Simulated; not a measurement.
```
Ge
1.0
     2.79430    0.00000    0.00000
     0.00000    5.20103    0.00000
     0.00000    0.00000    2.69823
Ge
2
Direct
  0.00000 0.50000 0.00000
  0.50000 0.00000 0.00000
```

Space group Cmmm; a cell that goes back to a database of computed crystals (as listed there, or changed since), not necessarily the ambient phase.

All numbers below come from Kohn-Sham DFT of a periodic cell, HSE06 form with a typed share of exact exchange, built-in PAW.

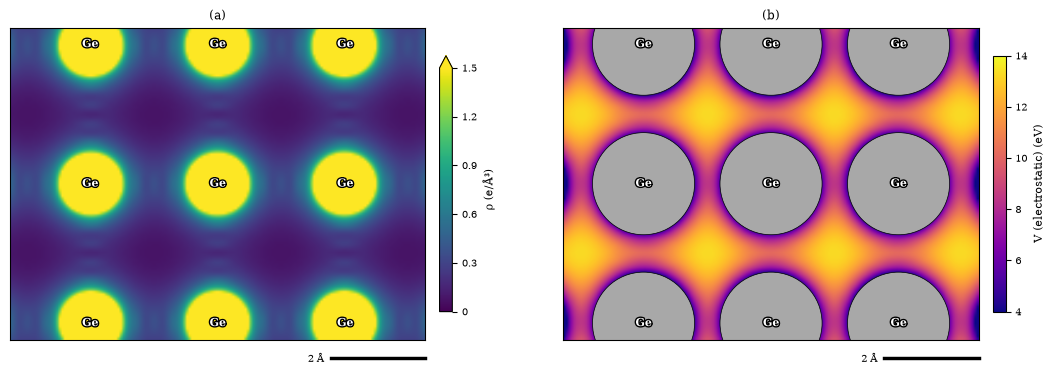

Ge. (a) valence charge density (pseudo); (b) electrostatic potential (local pseudopotential plus Hartree) felt by an electron on the (11̄0) plane of the conventional cell. Grey discs cover the atomic cores in the potential map.

In a PAW calculation such maps are meaningful between the atoms, not at the nuclei.

### Read the bonding off the picture.

- The section cuts through Ge sites.
- Ge–Ge (2.70 Å): ρ is about 0.37 e/Å³ halfway, with its minimum of 0.32 e/Å³ about 1.2 Å from Ge.
- Between the atoms the lowest density in this plane is 0.08 e/Å³.
- Outside the cores the potential energy rises away from the atoms and is highest about 2.0 Å from the nearest atoms; its zero is arbitrary.

Timing: a run of the calculation behind this took 7.7 s on 2 threads of Arm Neoverse V2, with a peak memory of 0.59 GiB. Launch command: `dft run input.yaml --threads 2 --pin off --max-ram 5632MiB --backend cpu --events-out ev --progress --plain --runs-dir out`. The host was shared, so the time is rough. The program was a development build.
